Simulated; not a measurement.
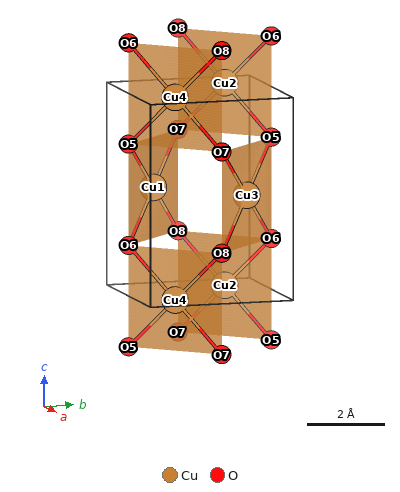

Fig. 1: The structure as given in the input (polyhedral view of the cell of the calculation, seen slightly off an axis; polyhedra are completed across the faces of the cell; atoms are numbered from 1 in the order of the input). An atom can appear more than once, as a periodic image.

# CuO: a changed input and its effect

System: CuO (Cccm, 8 atoms in the cell).
Method of the first run: DFT, PBE, plane waves, norm-conserving potentials, no spin polarisation (unnamed code).

The structure derives from a Materials Project entry. Text and figures count atoms from 1; the logs count them from 0 in places.

## Input, the first run
```yaml
crystal:
  lattice:
    - [3.9144414153, 0.0, 0.0]
    - [0.0, 3.9253317854, 0.0]
    - [0.0, 0.0, 5.3953480889]
  atoms:
    - { symbol: Cu, position: [0.25, 0.25, 0.5] }
    - { symbol: Cu, position: [0.25, 0.75, 0.0] }
    - { symbol: Cu, position: [0.75, 0.75, 0.5] }
    - { symbol: Cu, position: [0.75, 0.25, 0.0] }
    - { symbol: O, position: [0.5, 0.0, 0.75] }
    - { symbol: O, position: [0.5, 0.0, 0.25] }
    - { symbol: O, position: [0.0, 0.5, 0.75] }
    - { symbol: O, position: [0.0, 0.5, 0.25] }
kpoints:
  mp_grid: { grid: [8, 8, 8] }
hamiltonian:
  xc: pbe
  pseudopotentials: { kind: nc }
scf:
  occupations: { method: gaussian, width: 0.1 }
output:
  forces: true
  eigenvalues: true
  stress: true
```

Command:
```bash
dft run input.yaml --threads 1 --pin off --max-ram 2560MiB --backend cpu --events-out ev --progress --plain --runs-dir out
```

Hardware: 1 thread of Arm Neoverse V1, 24 GiB of memory available, shared host.

## Output, shortened to warnings, some set-up lines, iterations and results (the first run)
```
Basis set: ecut = 1251.723767 eV, 8339 PW (Γ), exchange–correlation on 96×96×128 points (8 copies of the dense FFT grid, shifted against one another)
Symmetry: 16 space group operations
k-points: 125 of 512
Initial density: superposition of atomic densities (chi_scale 0.1, normalization cell, long waves kept (reshape's long-wave potential 0.00 eV rms))
[...]
SCF iter   1: F=—  HF=-22506.118735 eV  |F-HF|=—  |Δ(HF+E_count)|=         —  Δρ=9.95e-2  dr2=1.35e0  ethr=3.10e-3  ⟨swp⟩=5.6  Hψ=25821  notcnv=0  defer=81
SCF iter   2: F=—  HF=-22505.841732 eV  |F-HF|=—  |Δ(HF+E_count)|=   2.77e-1  Δρ=4.91e-2  dr2=3.16e-1  ethr=1.35e-3  ⟨swp⟩=2.9  Hψ=14793  notcnv=0  defer=482
SCF iter   3: F=—  HF=-22505.799435 eV  |F-HF|=—  |Δ(HF+E_count)|=   4.23e-2  Δρ=1.82e-2  dr2=5.49e-2  ethr=3.16e-4  ⟨swp⟩=1.7  Hψ=7182  notcnv=0  defer=482
SCF iter   4: F=—  HF=-22505.801573 eV  |F-HF|=—  |Δ(HF+E_count)|=   2.14e-3  Δρ=2.42e-3  dr2=2.63e-3  ethr=5.49e-5  ⟨swp⟩=2.4  Hψ=13014  notcnv=0  defer=482
SCF iter   5: F=—  HF=-22505.803276 eV  |F-HF|=—  |Δ(HF+E_count)|=   1.70e-3  Δρ=9.26e-4  dr2=3.61e-4  ethr=2.63e-6  ⟨swp⟩=2.0  Hψ=10205  notcnv=0  defer=482
SCF iter   6: F=—  HF=-22505.803568 eV  |F-HF|=—  |Δ(HF+E_count)|=   2.92e-4  Δρ=2.36e-4  dr2=4.45e-5  ethr=3.61e-7  ⟨swp⟩=2.2  Hψ=11058  notcnv=0  defer=482
SCF iter   7: F=—  HF=-22505.803639 eV  |F-HF|=—  |Δ(HF+E_count)|=   7.07e-5  Δρ=5.53e-5  dr2=9.59e-7  ethr=4.45e-8  ⟨swp⟩=2.0  Hψ=11114  notcnv=0  defer=482
SCF iter   8: F=-22505.803639 eV  HF=-22505.803639 eV  |F-HF|=6.42e-8  |Δ(HF+E_count)|=   6.98e-7  Δρ=1.25e-5  dr2=8.51e-8  ethr=1.00e-10  ⟨swp⟩=10.7  Hψ=35504  notcnv=0
SCF 1 converged in 8 iterations: F = -22505.803639 eV  dr2 = 8.51e-8
SCF converged after 8 iterations
Free energy (F): -22505.803639 eV
Harris-Foulkes:  -22505.803639 eV  (|F-HF|=6.42e-8)
Internal energy: -22505.778888 eV  (E = F + TS)
E sigma→0 (E₀):  -22505.791264 eV
Entropy (-TS):   -0.024751 eV (-3.094 meV/atom)
Fermi energy:    12.282151 eV
--- Per-component energies (eV) ---
  E_band       = -1724.885601
  E_kinetic    = 10759.808995
  E_local      = -20506.450877  (includes V_loc(G=0)·N_el)
  E_nonlocal   = -3980.752365
  E_hartree    = 7572.199810
  E_xc         = -3047.703106
  E_vxc        = -3141.904920  (∫ρ·V_xc dr)
  E_ewald      = -13302.881346
  E_smearing   = -0.024751  (= −TS)
  E_closure    = 0.000000  (closes the sum)
  Σ components = -22505.803639   (vs F -22505.803639, Δ=0.00e0)
--- Forces (eV/Å), atoms counted from 1 ---
  atom   1  Cu     0.00000000     0.00000000     0.00000000
  atom   2  Cu     0.00000000     0.00000000     0.00000000
  atom   3  Cu     0.00000000     0.00000000     0.00000000
  atom   4  Cu     0.00000000     0.00000000     0.00000000
  atom   5  O     -0.00000000     0.00000000     0.00000000
  atom   6  O     -0.00000000    -0.00000000     0.00000000
  atom   7  O     -0.00000000     0.00000000     0.00000000
  atom   8  O     -0.00000000    -0.00000000     0.00000000
  max |Σ_I F_I| component: 4.16e-17 eV/Å
--- Stress (GPa, compression-positive) ---
       12.326122       0.000000       0.000000
        0.000000      12.339811       0.000000
        0.000000       0.000000       0.141528
  P = ⅓ Tr σ = 8.2692 GPa (82.692 kbar)
```

For the second run the input was changed thus:
```diff
-    - [3.9144414153, 0.0, 0.0]
-    - [0.0, 3.9253317854, 0.0]
-    - [0.0, 0.0, 5.3953480889]
+    - [4.0810133904, 0.0, 0.0]
+    - [0.0, 4.0923671805, 0.0]
+    - [0.0, 0.0, 5.228503121]
-  pseudopotentials: { kind: nc }
+  pseudopotentials: { kind: paw, source: jth }
+  algorithm: density_mixing
```

Predict how the results change.

The total energies belong to different models, so their difference says nothing on which is more stable or more accurate. The pressure goes from 8.27 to 2.85 GPa. The volume per atom goes from 10.36 to 10.92 Å³. The number of SCF iterations is the same. The default cutoff goes from 1251.7 to 1380 eV with the change. The plane waves at Γ go from 8339 to 10171.

## Output, shortened to warnings, some set-up lines, iterations and results (the second run)
```
Warning: [file] the checks of this Cu dataset prove no rule for summing its radial tables, as where they were carried onto another mesh than they were made on, and Gregory's rule is taken, under which a leading mesh point left out moves its sums only by what lay on the interval it spanned. That does not make them correct, and they differ from Quantum ESPRESSO's on this file; a re-export a …
Warning: [file] the checks of this O dataset prove no rule for summing its radial tables, as where they were carried onto another mesh than they were made on, and Gregory's rule is taken, under which a leading mesh point left out moves its sums only by what lay on the interval it spanned. That does not make them correct, and they differ from Quantum ESPRESSO's on this file; a re-export a fraction …
Basis set: ecut = 1380 eV, 10171 PW (Γ), exchange–correlation on 100×100×128 points (8 copies of the dense FFT grid, shifted against one another)
Symmetry: 16 space group operations
k-points: 125 of 512
Initial density: superposition of atomic densities (chi_scale 0.1, normalization cell, long waves kept (reshape's long-wave potential 0.00 eV rms))
[...]
SCF iter   1: F=—  HF=-28762.097462 eV  |F-HF|=—  |Δ(HF+E_count)|=         —  Δρ=4.81e-2  dr2=6.19e-1  ethr=3.10e-3  ⟨swp⟩=9.3  Hψ=38869  notcnv=0  defer=141
SCF iter   2: F=—  HF=-28762.123030 eV  |F-HF|=—  |Δ(HF+E_count)|=   2.56e-2  Δρ=2.44e-2  dr2=1.56e-1  ethr=6.19e-4  ⟨swp⟩=2.8  Hψ=13240  notcnv=0  defer=487
SCF iter   3: F=—  HF=-28762.180575 eV  |F-HF|=—  |Δ(HF+E_count)|=   5.75e-2  Δρ=6.06e-3  dr2=1.52e-2  ethr=1.56e-4  ⟨swp⟩=2.2  Hψ=11171  notcnv=0  defer=487
SCF iter   4: F=—  HF=-28762.183290 eV  |F-HF|=—  |Δ(HF+E_count)|=   2.72e-3  Δρ=1.96e-3  dr2=3.27e-3  ethr=1.52e-5  ⟨swp⟩=2.3  Hψ=11878  notcnv=0  defer=487
SCF iter   5: F=—  HF=-28762.184936 eV  |F-HF|=—  |Δ(HF+E_count)|=   1.65e-3  Δρ=5.50e-4  dr2=3.42e-4  ethr=3.27e-6  ⟨swp⟩=2.0  Hψ=8921  notcnv=0  defer=487
SCF iter   6: F=—  HF=-28762.185219 eV  |F-HF|=—  |Δ(HF+E_count)|=   2.83e-4  Δρ=1.33e-4  dr2=1.82e-5  ethr=3.42e-7  ⟨swp⟩=2.0  Hψ=10921  notcnv=0  defer=487
SCF iter   7: F=—  HF=-28762.185095 eV  |F-HF|=—  |Δ(HF+E_count)|=   1.25e-4  Δρ=2.14e-5  dr2=3.26e-7  ethr=1.82e-8  ⟨swp⟩=2.0  Hψ=11175  notcnv=0  defer=487
SCF iter   8: F=-28762.185095 eV  HF=-28762.185095 eV  |F-HF|=5.15e-8  |Δ(HF+E_count)|=   3.26e-7  Δρ=7.87e-6  dr2=4.49e-8  ethr=1.00e-10  ⟨swp⟩=11.2  Hψ=34227  notcnv=0
SCF 1 converged in 8 iterations: F = -28762.185095 eV  dr2 = 4.49e-8
SCF converged after 8 iterations
Free energy (F): -28762.185095 eV
Harris-Foulkes:  -28762.185095 eV  (|F-HF|=5.15e-8)
Internal energy: -28762.160860 eV  (E = F + TS)
E sigma→0 (E₀):  -28762.172977 eV
Entropy (-TS):   -0.024235 eV (-3.029 meV/atom)
Fermi energy:    12.766757 eV
--- Per-component energies (eV) ---
  E_band       = -1669.705467
  E_kinetic    = 2004.180277
  E_local      = -14298.161270  (includes V_loc(G=0)·N_el)
  E_nonlocal   = -4410.355534
  E_hartree    = 6023.196562
  E_xc         = -614.404242
  E_vxc        = -795.577003  (∫ρ·V_xc dr)
  E_paw        = -4427.226541  (= ΣΔE_a)
  E_vpaw       = 3783.812623  (= ΣTr[D̂ρ^β])
  E_aug_tail   = 0.000155  (compensation charges beyond the density's cutoff)
  E_ewald      = -13039.390267
  E_smearing   = -0.024235  (= −TS)
  E_closure    = -0.000000  (closes the sum)
  Σ components = -28762.185095   (vs F -28762.185095, Δ=0.00e0)
--- Forces (eV/Å), atoms counted from 1 ---
  atom   1  Cu     0.00000000     0.00000000     0.00000000
  atom   2  Cu    -0.00000000    -0.00000000     0.00000000
  atom   3  Cu     0.00000000     0.00000000     0.00000000
  atom   4  Cu    -0.00000000    -0.00000000     0.00000000
  atom   5  O      0.00000000     0.00000000     0.00000000
  atom   6  O      0.00000000     0.00000000     0.00000000
  atom   7  O      0.00000000     0.00000000     0.00000000
  atom   8  O      0.00000000     0.00000000     0.00000000
  max |Σ_I F_I| component: 2.78e-17 eV/Å
--- Stress (GPa, compression-positive) ---
        4.105206      -0.000000       0.000000
        0.000000       4.079627       0.000000
        0.000000       0.000000       0.356990
  P = ⅓ Tr σ = 2.8473 GPa (28.473 kbar)
```

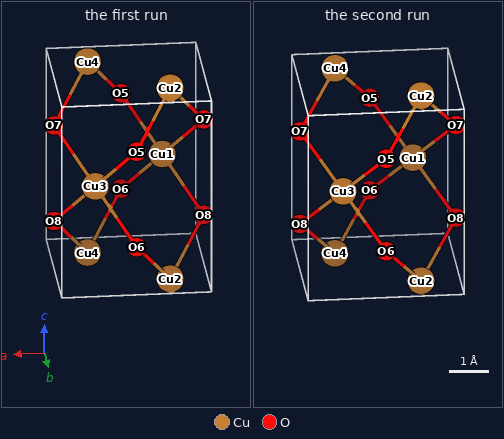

Fig. 2: The two input geometries at one scale (ball-and-stick view of the cell of the calculation, seen at an oblique angle). The atoms keep their places relative to the cell (all moves are under 0.005 Å). The drawn cell changes as follows: a 3.914 → 4.081 Å (+4.3 %), b 3.925 → 4.092 Å (+4.3 %), c 5.395 → 5.229 Å (−3.1 %); the volume changes by +5.3 %. Among the contacts that change: Cu1–O5 1.934 → 1.948 Å.

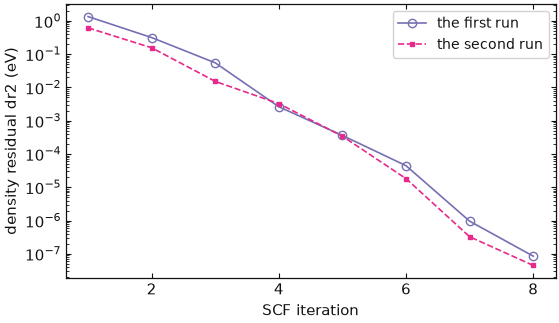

Fig. 3: Convergence of the two runs: density residual dr2 against the SCF iteration. The first run takes 8 iterations in all, and the second run takes 8.

## The two runs side by side

| quantity | the first run | the second run |
| --- | --- | --- |
| outcome | converged | converged |
| free energy per atom (eV) | −2813.2255 | −3595.2731 |
| energy per atom, smearing taken to zero (eV) | −2813.2239 | −3595.2716 |
| gap on the mesh (eV) | 0.00 | 0.00 |
| pressure (GPa) | 8.27 | 2.85 |
| volume per atom (Å³) | 10.36 | 10.92 |
| largest force (eV/Å) | 0.000 | 0.000 |
| SCF iterations | 8 | 8 |
| irreducible k-points | 125 | 125 |
| plane waves at Γ | 8339 | 10171 |
| wall time (shared host) | 2.4 min | 3.1 min |

For both runs: The run has no spin polarisation, so a magnetic state may lie lower.
